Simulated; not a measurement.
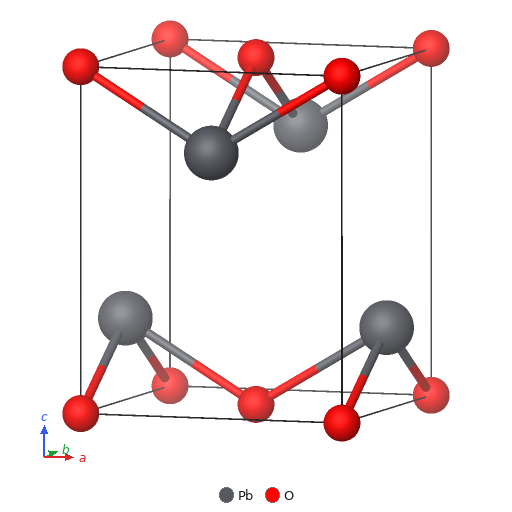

System: PbO, space group P4/nmm (No. 129). The picture shows the conventional cell.

Starting cell:
```xyz
4
Lattice="3.9744 0.0000 0.0000 0.0000 3.9744 0.0000 0.0000 0.0000 5.0220" Properties=species:S:1:pos:R:3 pbc="T T T"
Pb    0.0000    1.9872    1.1807
Pb    1.9872    0.0000    3.8413
O     0.0000    0.0000    0.0000
O     1.9872    1.9872    0.0000
```

How it was computed, with an electronic-structure code: periodic Kohn-Sham DFT of a crystal at fixed atoms, scaled to the stated factor times the given cell, energy less spherical unpolarised free atoms. Level: LDA, no spin-orbit coupling.

method all-electron LAPW; relativity scalar; k mesh 7×7×6; occupations Fermi–Dirac; smearing width 0.03 eV; basis error target 1 (meV/atom); nucleus Gaussian.

V(given) is 19.83 Å³/atom.

What does the calculation give for the energy less free atoms against V/V(given)? The V/V(given) takes the values 0.96, 0.99, 1.02, 1.06.

The energy less free atoms is −6.1053 eV/atom at V/V(given) 0.96 and −6.0754 eV/atom at 1.06; the lowest computed point is at V/V(given) 0.99 (−6.1069 eV/atom), and no other minimum shows among the points.

```tsv
V/V(given)	energy less free atoms (eV/atom)
0.96	-6.1053
0.99	-6.1069
1.02	-6.0988
1.06	-6.0754
```

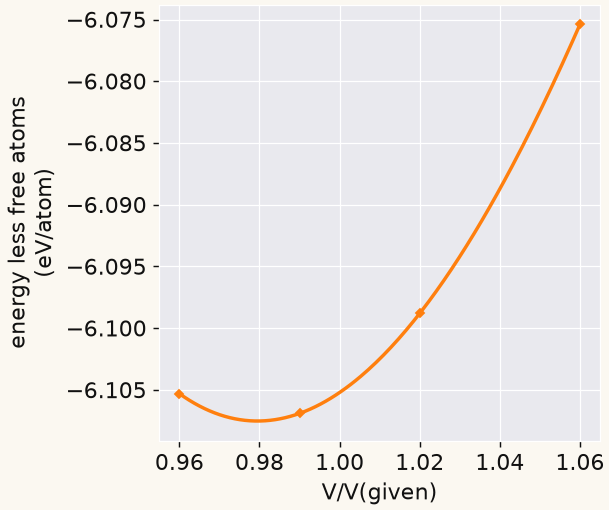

Caveats: no spin-orbit coupling on heavy atoms; the atomic fractions, and in a volume scan the shape, are frozen while scaling, which makes layered, chain and framework solids too stiff.

Run times: 4 timed runs behind this (inputs of 4 atoms) took 88 to 89 s of wall time each, on one thread of Arm Neoverse V1. Launch command: `dft run input.yaml --threads 1 --pin off --max-ram 4096MiB --backend cpu --events-out ev --progress --plain --runs-dir out`. The hosts were shared, so the times are rough. The program was a development build.
